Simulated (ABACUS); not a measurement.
## Run report: Ir, geometry relaxation (part 2 of 3)

The same run, continued: Ir (Fm-3m, 1 atom in the cell); Kohn-Sham DFT of a periodic cell, BP86, unnamed-code NC PBE, no spin polarisation (ABACUS 3.10.1); cutoff 925.19 eV, 10×10×10 k-mesh, fermi-dirac of 0.05 eV. The structure derives from an entry of the Crystallography Open Database.

Geometry of the input (Å; fractional positions):
```
0.0000  1.9156  1.9156
1.9156  0.0000  1.9156
1.9156  1.9156  0.0000
Ir 0.0000  0.0000  0.0000
```

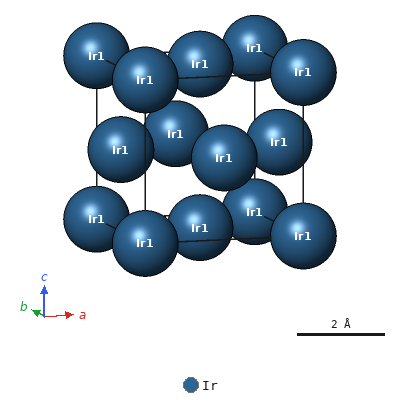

*The structure as given in the input (spheres-only view of the cell 4 times as large as that of the calculation, set on its symmetry axes, seen slightly off an axis; atoms are numbered from 1 in the order of the input).*

### What the program printed, continued
```
----------------------------------------------------------
 E_KohnSham     -264.4348433180      -3597.8206188621
 E_Harris       -264.4338499397      -3597.8071032571
 E_Fermi        1.9217821625         26.1471877251
----------------------------------------------------------

 PW ALGORITHM --------------- ION=   1  ELEC=   6--------------------------------

 Density error is 1.5765050703e-10
                          Error Threshold = 1.02025780072e-10
----------------------------------------------------------
     Energy           Rydberg                 eV
----------------------------------------------------------
 E_KohnSham     -264.4348433217      -3597.8206189123
 E_KS(sigma->0) -264.4345208418      -3597.8162313488
 E_Harris       -264.4348686875      -3597.8209640317
 E_band         -5.7435243916        -78.1446583276
 E_one_elec     -31.4371680091       -427.7246139069
 E_Hartree      28.9715970762        394.1788003971
 E_xc           -78.9520509858       -1074.1977621933
 E_Ewald        -183.0165764434      -2490.0682680822
 E_entropy(-TS) -0.0006449597        -0.0087751270
 E_descf        0.0000000000         0.0000000000
 E_exx          0.0000000000         0.0000000000
 E_Fermi        1.9218112043         26.1475828581
----------------------------------------------------------

 charge density convergence is achieved
 final etot is -3597.8206189 eV
 EFERMI = 26.147582858 eV

 STATE ENERGY(eV) AND OCCUPATIONS    NSPIN == 1
[... levels at 12 further k points ...]

------------------------------------------------------------------------------------------
 TOTAL-FORCE (eV/Angstrom)
------------------------------------------------------------------------------------------
                       Ir1         0.0000000000         0.0000000000         0.0000000000
------------------------------------------------------------------------------------------

----------------------------------------------------------------
 TOTAL-STRESS (KBAR)
----------------------------------------------------------------
       145.8523496044        -0.0000000000         0.0000000000
        -0.0000000000       145.8523496044         0.0000000000
        -0.0000000000         0.0000000000       145.8523496044
----------------------------------------------------------------
 TOTAL-PRESSURE: 145.852350 KBAR

 Largest gradient in force is 0.000000 eV/A.
 Threshold is 0.005000 eV/A.

 Largest gradient in stress is 145.852350 kbar.
 Threshold is 1.000000 kbar.

 Relaxation is not converged yet!
DIRECT COORDINATES
    atom                   x                   y                   z     mag                  vx                  vy                  vz
taud_Ir1            0.0000000000        0.0000000000        0.0000000000  0.0000        0.0000000000        0.0000000000        0.0000000000

                          Volume (Bohr^3) = 114.275899
                             Volume (A^3) = 16.933921

 Lattice vectors: (Cartesian coordinate: in unit of a_0)
            +0.000000           +2.038181           +2.038181
            +2.038181           -0.000000           +2.038181
            +2.038181           +2.038181           +0.000000
 Reciprocal vectors: (Cartesian coordinate: in unit of 2 pi/a_0)
            -0.245317           +0.245317           +0.245317
            +0.245317           -0.245317           +0.245317
            +0.245317           +0.245317           -0.245317

 -------------------------------------------
 STEP OF RELAXATION : 2
 -------------------------------------------

[... set-up of the moved cell ...]

 PW ALGORITHM --------------- ION=   2  ELEC=   1--------------------------------
 Notice: Threshold on eigenvalues was too large.
 hsover_error=0.170000 > DRHO=0.000053
 Origin diag ethr = 0.010000
 New diag ethr = 0.000000

 Density error is 0.000049242438
                          Error Threshold = 0.000000313238
----------------------------------------------------------
     Energy           Rydberg                 eV
----------------------------------------------------------
 E_KohnSham     -264.4152501984      -3597.5540407934
 E_Harris       -264.3969423911      -3597.3049502961
 E_Fermi        1.5090676343         20.5319184933
----------------------------------------------------------

[... 3 further cycles ...]
 PW ALGORITHM --------------- ION=   2  ELEC=   5--------------------------------

 Density error is 0.000000000165
                          Error Threshold = 0.000000000152
----------------------------------------------------------
     Energy           Rydberg                 eV
----------------------------------------------------------
 E_KohnSham     -264.4152540771      -3597.5540935659
 E_KS(sigma->0) -264.4148292855      -3597.5483139795
 E_Harris       -264.4152347708      -3597.5538308900
 E_band         -11.7559811287       -159.9483289310
 E_one_elec     -47.5567632419       -647.0429585264
 E_Hartree      33.8725630486        460.8598633250
 E_xc           -78.7206491589       -1071.0493788200
 E_Ewald        -172.0095551417      -2340.3100603718
 E_entropy(-TS) -0.0008495832        -0.0115591727
 E_descf        0.0000000000         0.0000000000
 E_exx          0.0000000000         0.0000000000
 E_Fermi        1.5096675104         20.5400802263
----------------------------------------------------------

 charge density convergence is achieved
 final etot is -3597.55409356587 eV
 EFERMI = 20.54008022627 eV

 STATE ENERGY(eV) AND OCCUPATIONS    NSPIN == 1
[... levels at 12 further k points ...]

------------------------------------------------------------------------------------------
 TOTAL-FORCE (eV/Angstrom)
------------------------------------------------------------------------------------------
                       Ir1         0.0000000000         0.0000000000         0.0000000000
------------------------------------------------------------------------------------------

----------------------------------------------------------------
 TOTAL-STRESS (KBAR)
----------------------------------------------------------------
      -346.6225261044        -0.0000000000        -0.0000000000
        -0.0000000000      -346.6225261044         0.0000000000
        -0.0000000000         0.0000000000      -346.6225261044
----------------------------------------------------------------
 TOTAL-PRESSURE: -346.622526 KBAR

 Largest gradient in force is 0.000000 eV/A.
 Threshold is 0.005000 eV/A.

 Largest gradient in stress is 346.622526 kbar.
 Threshold is 1.000000 kbar.

 Relaxation is not converged yet!
DIRECT COORDINATES
    atom                   x                   y                   z     mag                  vx                  vy                  vz
taud_Ir1            0.0000000000        0.0000000000        0.0000000000  0.0000        0.0000000000        0.0000000000        0.0000000000

                          Volume (Bohr^3) = 98.902695
                             Volume (A^3) = 14.655850

 Lattice vectors: (Cartesian coordinate: in unit of a_0)
            +0.000000           +1.942349           +1.942349
            +1.942349           -0.000000           +1.942349
            +1.942349           +1.942349           -0.000000
 Reciprocal vectors: (Cartesian coordinate: in unit of 2 pi/a_0)
            -0.257420           +0.257420           +0.257420
            +0.257420           -0.257420           +0.257420
            +0.257420           +0.257420           -0.257420

 -------------------------------------------
 STEP OF RELAXATION : 3
 -------------------------------------------

[... set-up of the moved cell ...]

 PW ALGORITHM --------------- ION=   3  ELEC=   1--------------------------------
 Notice: Threshold on eigenvalues was too large.
 hsover_error=0.170000 > DRHO=0.000177
 Origin diag ethr = 0.010000
 New diag ethr = 0.000001

 Density error is 0.000178265214
                          Error Threshold = 0.000001043362
----------------------------------------------------------
     Energy           Rydberg                 eV
----------------------------------------------------------
 E_KohnSham     -264.4366161428      -3597.8447393815
 E_Harris       -264.4860489259      -3598.5173068985
 E_Fermi        1.8246820304         24.8260726512
----------------------------------------------------------

[... 3 further cycles ...]
 PW ALGORITHM --------------- ION=   3  ELEC=   5--------------------------------

 Density error is 0.000000000246
                          Error Threshold = 0.000000000291
----------------------------------------------------------
     Energy           Rydberg                 eV
----------------------------------------------------------
 E_KohnSham     -264.4366300027      -3597.8449279543
 E_KS(sigma->0) -264.4362896382      -3597.8402970576
 E_Harris       -264.4366294650      -3597.8449206382
 E_band         -7.1812321267        -97.7056755835
 E_one_elec     -35.0841905242       -477.3449008473
 E_Hartree      30.0375311545        408.6815775534
 E_xc           -78.8930830270       -1073.3954619545
 E_Ewald        -180.4962068769      -2455.7768809126
 E_entropy(-TS) -0.0006807290        -0.0092617934
 E_descf        0.0000000000         0.0000000000
 E_exx          0.0000000000         0.0000000000
 E_Fermi        1.8230670736         24.8041000368
----------------------------------------------------------

 charge density convergence is achieved
 final etot is -3597.84492795428 eV
 EFERMI = 24.80410003678 eV

 STATE ENERGY(eV) AND OCCUPATIONS    NSPIN == 1
[... levels at 12 further k points ...]

------------------------------------------------------------------------------------------
 TOTAL-FORCE (eV/Angstrom)
------------------------------------------------------------------------------------------
                       Ir1         0.0000000000         0.0000000000         0.0000000000
------------------------------------------------------------------------------------------

----------------------------------------------------------------
 TOTAL-STRESS (KBAR)
----------------------------------------------------------------
        -9.6705766463        -0.0000000000         0.0000000000
        -0.0000000000        -9.6705766463         0.0000000000
        -0.0000000000         0.0000000000        -9.6705766463
----------------------------------------------------------------
 TOTAL-PRESSURE: -9.670577 KBAR

 Largest gradient in force is 0.000000 eV/A.
 Threshold is 0.005000 eV/A.

 Largest gradient in stress is 9.670577 kbar.
 Threshold is 1.000000 kbar.

 Relaxation is not converged yet!
DIRECT COORDINATES
    atom                   x                   y                   z     mag                  vx                  vy                  vz
taud_Ir1            0.0000000000        0.0000000000        0.0000000000  0.0000        0.0000000000        0.0000000000        0.0000000000

                          Volume (Bohr^3) = 98.902694
                             Volume (A^3) = 14.655850

 Lattice vectors: (Cartesian coordinate: in unit of a_0)
            +0.000000           +1.942349           +1.942349
            +1.942349           -0.000000           +1.942349
            +1.942349           +1.942349           -0.000000
 Reciprocal vectors: (Cartesian coordinate: in unit of 2 pi/a_0)
            -0.257420           +0.257420           +0.257420
            +0.257420           -0.257420           +0.257420
            +0.257420           +0.257420           -0.257420

 -------------------------------------------
 STEP OF RELAXATION : 4
 -------------------------------------------

[... set-up of the moved cell ...]

 PW ALGORITHM --------------- ION=   4  ELEC=   1--------------------------------
 Notice: Threshold on eigenvalues was too large.
 hsover_error=0.170000 > DRHO=0.000040
 Origin diag ethr = 0.010000
 New diag ethr = 0.000000

 Density error is 0.000040521692
                          Error Threshold = 0.000000236357
----------------------------------------------------------
     Energy           Rydberg                 eV
----------------------------------------------------------
 E_KohnSham     -264.4366258957      -3597.8448720755
 E_Harris       -264.4059185136      -3597.4270767085
 E_Fermi        1.8221026202         24.7909779761
```

The command was `OMP_NUM_THREADS=1 mpirun -np 4 abacus > log`.
